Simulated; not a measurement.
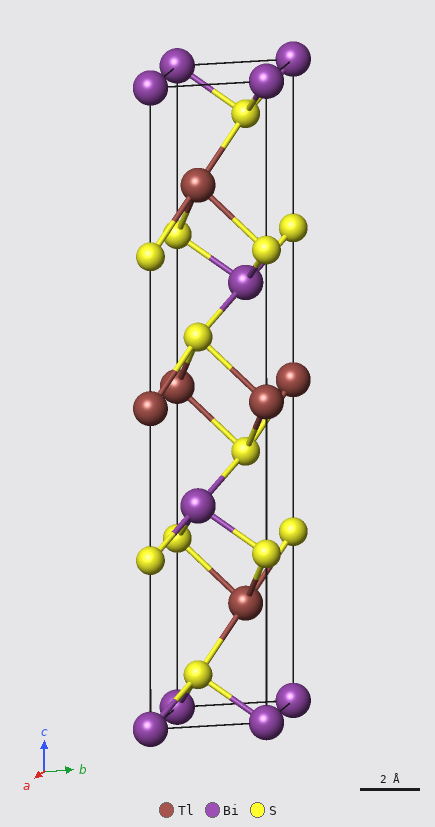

A ball-and-stick picture of a crystal structure, seen slightly off an axis. The parallelepiped is the conventional unit cell. Cell: a = 4.16 Å, b = 4.16 Å, c = 22.34 Å, α = 90.00°, β = 90.00°, γ = 120.00°.

Origin of the cell: a measured structure from the Crystallography Open Database. Earlier steps of the study may have refined or changed the cell and positions. It went into a calculation with the program.

What is this?

The stoichiometry is TlBiS2. The symmetry is that of R-3m (No. 166), on a rhombohedral (trigonal R) lattice. It belongs to the family called α-NaFeO₂ type. Atoms per cell: 12 (3 Tl, 3 Bi, 6 S). Taking every contact within bonding distance, one finds Tl 6, Bi 6 and S 6.

Calculation details: DFT PBE, scalar-relativistic, plane waves, PAW; a basis cut at 420 eV, k-points about 0.15 Å⁻¹ apart, Gaussian smearing of 0.02 eV, no spin polarisation.

Does it come out as a metal, or with a gap?

A semiconductor at this level, with a gap of 0.50 eV, direct.

State the Bader charges by element.

Tl +0.59 e; Bi +1.28 e; S -0.93 e.

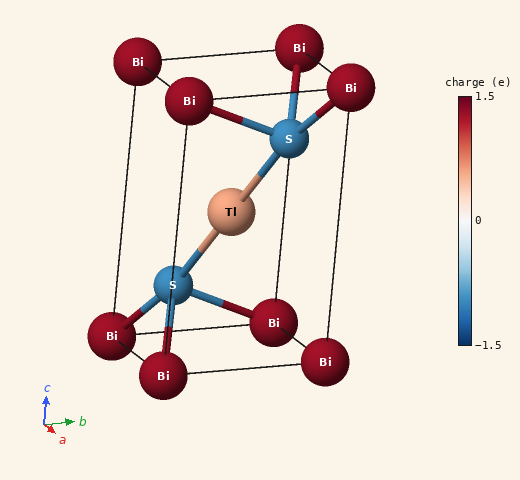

The atoms coloured by those charges. The run's cell of 4 atoms is drawn in a reduced setting, so axes and origin can differ from the first picture.

Has the structure come to rest?

Yes. All forces vanish to within 0.01 eV/Å. The pressure is 0.0 GPa, close to zero.

The PBE single point behind this (4 atoms in its input) needed 63 s (wall time) on one thread of Intel Xeon 6975P-C (Granite Rapids). The command was `dft run input.yaml --threads 1 --pin off --max-ram 2560MiB --backend cpu --events-out ev --progress --plain --runs-dir out`. The host was shared, so the time is rough. The program was a development build.
